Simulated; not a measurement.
```yaml
crystal:
  lattice:
    - [3.93892, 0.00000, 0.00000]
    - [-1.96946, 3.41121, 0.00000]
    - [0.00000, 0.00000, 6.64779]
  atoms:
    - { symbol: Ca, position: [0.00000, 0.00000, 0.00000] }
    - { symbol: Zn, position: [0.33333, 0.66667, 0.63356] }
    - { symbol: Zn, position: [0.66667, 0.33333, 0.36644] }
    - { symbol: P, position: [0.33333, 0.66667, 0.26056] }
    - { symbol: P, position: [0.66667, 0.33333, 0.73944] }
```

Space group P-3m1; changed on purpose from its base cell (volume × 0.94, shape and atoms relaxed); computed pressure about 5 GPa in this cell.

The calculation used an electronic-structure code, DFT r2SCAN, scalar-relativistic, plane waves, PAW.

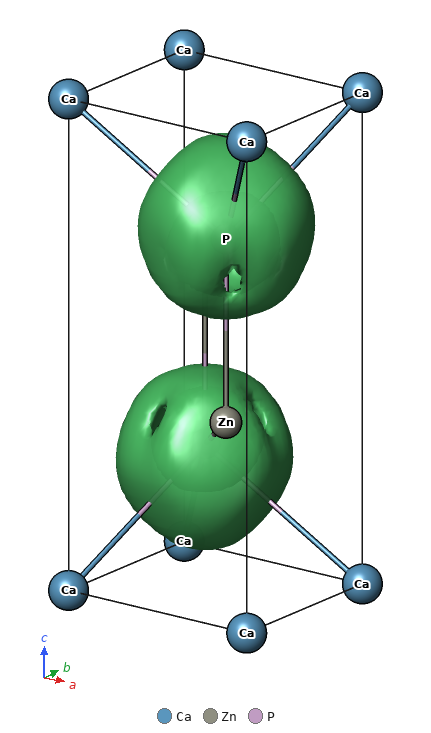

CaZn$_{2}$P$_{2}$. Isosurface of the electron localisation function at 0.75 (green), seen slightly off an axis. Core shells and regions of very low density are left out. Sticks mark near contacts.

In a PAW calculation such maps are meaningful between the atoms, not at the nuclei.

### What do the ELF domains correspond to?

The surface consists of two regions wrapped around P (the valence shell of each), counted in one cell of 5 atoms. Regions shared between cells count once.

Values along the shortest contacts:
Zn–P (2.38 Å): the ELF peaks at about 0.85 in the valence shell of P, 0.9 Å from its nucleus, and is about 0.60 at the midpoint. Ca–P (2.86 Å): the ELF peaks at about 0.85 in the valence shell of P, 0.9 Å from its nucleus, and is about 0.30 at the midpoint.

### Does the calculation make it a metal, or give it a gap?

It is gapped, with a Kohn–Sham gap of 1.0 eV on the k-point mesh (the band edges may lie off the mesh, which would make the gap smaller).

The r2SCAN fixed-volume relaxation behind this (5 atoms in its input) took 1.9 min of wall time on one thread of Arm Neoverse V1, with a peak memory of 0.67 GiB. Command: `dft run input.yaml --threads 1 --pin off --max-ram 2560MiB --backend cpu --events-out ev --progress --plain --runs-dir out`. The host was shared with other jobs. The program was a development build.
